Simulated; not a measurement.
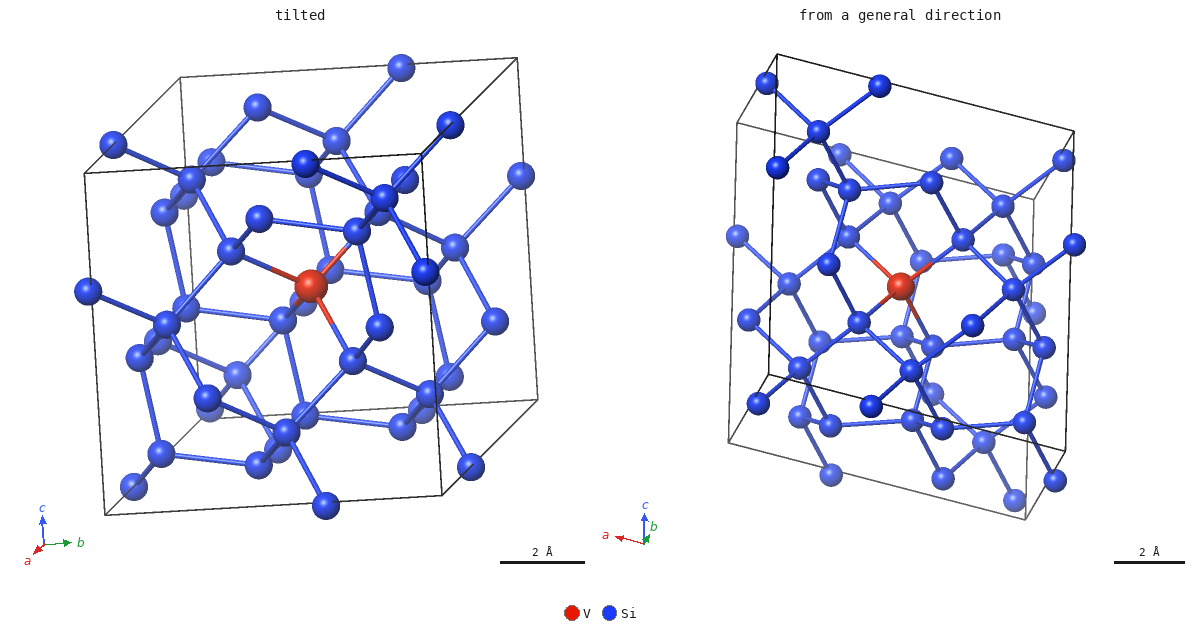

View slightly off an axis and from a general direction, drawn as a ball-and-stick model. Thin lines show the supercell, with boundary atoms drawn in all their periodic places. The host is Si, in a cell of 36 sites, and the cell carries a charge of -1.

> What imperfection does the supercell contain?

Vanadium on a silicon site (a substitutional impurity). It is bonded to four Si in a tetrahedral arrangement at about 2.4 Å.

Setup: DFT PBE, scalar-relativistic, plane waves, PAW; a kinetic-energy cutoff of 420 eV, a 2×2×2 grid in reciprocal space, Gaussian smearing of 0.02 eV, collinear spins.

> Does the defect carry a magnetic moment?

Yes, 2.0 μB in the cell.

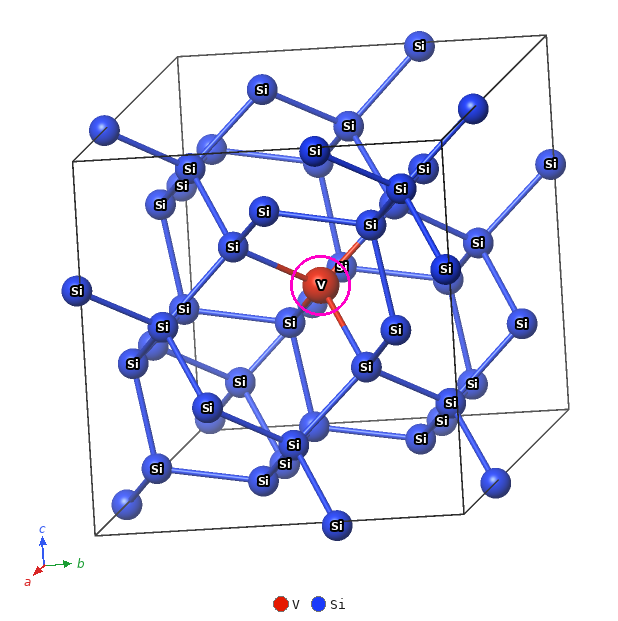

The same cell with a ring at the defect's site.

The atoms were relaxed in the host's cell with DFT PBE, scalar-relativistic, plane waves, PAW.

Cost: the PBE relaxation behind this (36 atoms in its input) took 73 s of wall time on 4 threads of Arm Neoverse V2, with a peak memory of 2.1 GiB. The machine was shared, so the time is rough. The program was a development build.
